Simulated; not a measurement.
Structure data:

```cif
data_structure
_symmetry_space_group_name_H-M 'P 1'
_symmetry_Int_Tables_number 1
_cell_length_a 7.0866
_cell_length_b 7.0866
_cell_length_c 5.7167
_cell_angle_alpha 90.000
_cell_angle_beta 90.000
_cell_angle_gamma 120.000
_cell_volume 248.63
loop_
_atom_site_label
_atom_site_type_symbol
_atom_site_fract_x
_atom_site_fract_y
_atom_site_fract_z
_atom_site_occupancy
Ti1 Ti 0.00000 0.00000 0.00000 1
Ti2 Ti 0.00000 0.00000 0.50000 1
Cl1 Cl 0.27440 0.00000 0.25000 1
Cl2 Cl 0.27440 0.27440 0.75000 1
Cl3 Cl 0.00000 0.27440 0.25000 1
Cl4 Cl 0.72560 0.00000 0.75000 1
Cl5 Cl 0.72560 0.72560 0.25000 1
Cl6 Cl 0.00000 0.72560 0.75000 1
```

Question: Summarise the structure in words.

Answer: The structure is one of TiCl3. It belongs to space group P6_3/mcm (No. 193) and has a primitive hexagonal lattice. With Z = 2, the cell contains 2 Ti, 6 Cl. Around each Ti lie six Cl and two Ti (2.41 Å to Cl, 2.86 Å to Ti). Each Cl atom is coordinated by two Ti in a bent arrangement at 2.41 Å. The bonds build TiCl3 chains along [001].

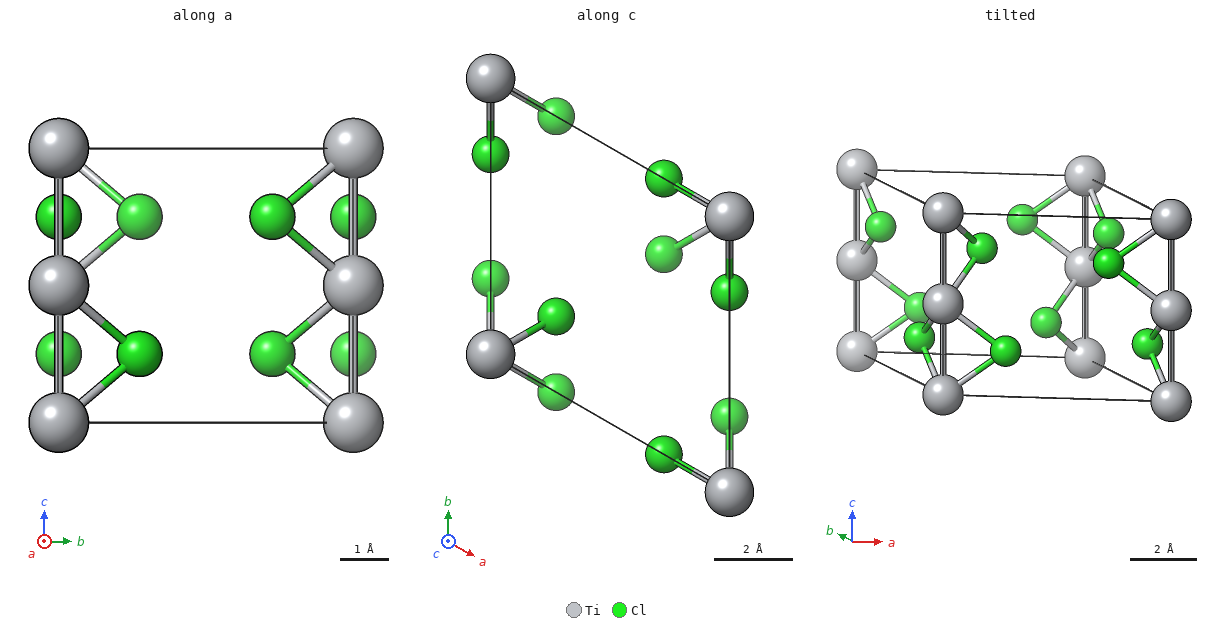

View along the a axis, along the c axis and slightly off an axis, drawn as a ball-and-stick model. The frame is the conventional unit cell; atoms at its boundary are shown with their periodic copies. Colours: titanium light grey, chlorine green.

It goes back to a structure as deposited in the Crystallography Open Database. Earlier steps of the study may have refined or changed the cell and positions. It went into a calculation with the program.

Timing: the PBE single point behind this (8 atoms in its input) took 25 s of wall time on one thread of Intel Xeon 6975P-C (Granite Rapids), with a peak memory of 0.69 GiB. The command was `dft run input.yaml --threads 1 --pin off --max-ram 2560MiB --backend cpu --events-out ev --progress --plain --runs-dir out`. The host was shared with other jobs. The program was a development build.
